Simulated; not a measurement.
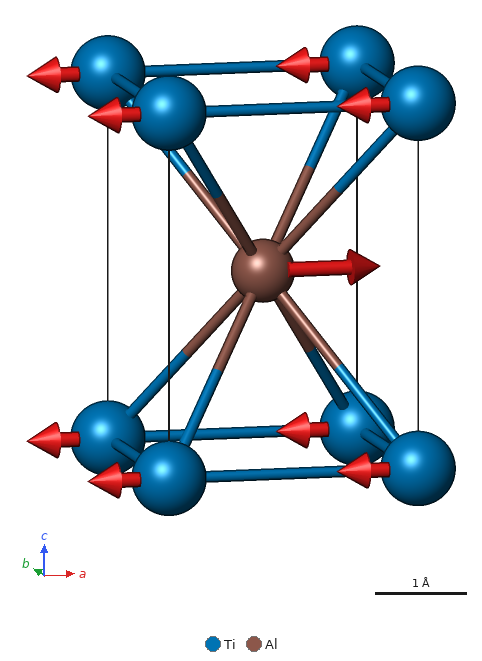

The lowest optical mode of crystalline TiAl, space group P4/mmm (No. 123), at the zone centre. The red arrows are the displacements of the atoms (eigenvector over the root of the mass), of arbitrary overall length and sign. Style: ball-and-stick. Shown: the cell of the calculation, slightly off an axis.

Computed with DFT PBE, scalar-relativistic, plane waves, PAW. Settings: plane-wave cutoff 420 eV; k-point mesh 20 × 20 × 14; occupations fermi dirac; smearing width 0.15 eV; no spin polarisation.

The frequencies depend somewhat on the k-mesh and the smearing.

**Is this crystal at a minimum with respect to the drawn distortion?**

Yes: this softest mode has a real frequency, and so have all others here. That speaks for this wave vector alone: the rest of the zone isn't judged here. This is the E_u mode (doubly degenerate; one member of the set is drawn) at 7.80 THz, the lowest optical level, infrared-active by symmetry. The Al sublattice moves against the Ti sublattice, along a; the kinetic energy is shared as Al 64 %, Ti 36 %. In this calculation the crystal has no gap, so free carriers would screen its infrared response.

Cost: the PBE phonon run behind this took 55 min of wall time on one thread of Intel Xeon at 2.7 GHz, with a peak memory of 2.1 GiB. The command was `dft run input.yaml --threads 1 --pin off --max-ram 2560MiB --backend cpu --events-out ev --progress --plain --runs-dir out`. The host was shared, so the time is rough. The program was a development build.
